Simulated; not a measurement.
System: ZnAg.

```xyz
6
Lattice="3.3317 -3.3317 0.0000 0.0000 3.3317 -3.3317 2.8319 2.8319 2.8319" Properties=species:S:1:pos:R:3 pbc="T T T"
Zn    1.5825    1.5826   -1.7491
Zn    1.4160    1.4160    1.4160
Zn    4.5811    1.2494    1.2494
Ag    0.0000    0.0000    0.0000
Ag    3.1651   -0.1666   -0.1666
Ag    2.9985    2.9985   -0.3332
```

Space group R-3m; computed without spin polarisation.

Theory: DFT PBEsol, scalar-relativistic, plane waves, PAW.

Question: Predict the valence pseudo-density and electron localisation function between the atoms.

Answer: Zn–Ag (2.45 Å): the density is about 0.4 e/Å³ at the midpoint; the ELF is about 0.25 at the midpoint: no shared electron pair shows on this line.

Question: Metal or insulator at this level of theory?

Answer: It has no gap at the Fermi level at this level of theory.

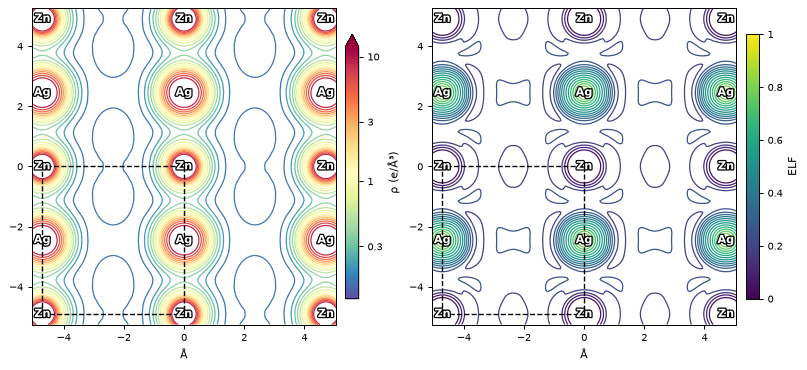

Computed valence pseudo-density and electron localisation function on the (100) plane of the conventional cell, in this order. 

The density is the valence pseudo-density of a PAW calculation; it isn't the true density close to the nuclei.

A run of the PBEsol single point behind this (2 atoms in its input) took 20 s on one thread of Arm Neoverse V1, with a peak memory of 0.47 GiB. The command was `dft run input.yaml --threads 1 --pin off --max-ram 2560MiB --backend cpu --events-out ev --progress --plain --runs-dir out`. The host was shared, so the time is rough. The program was a development build.
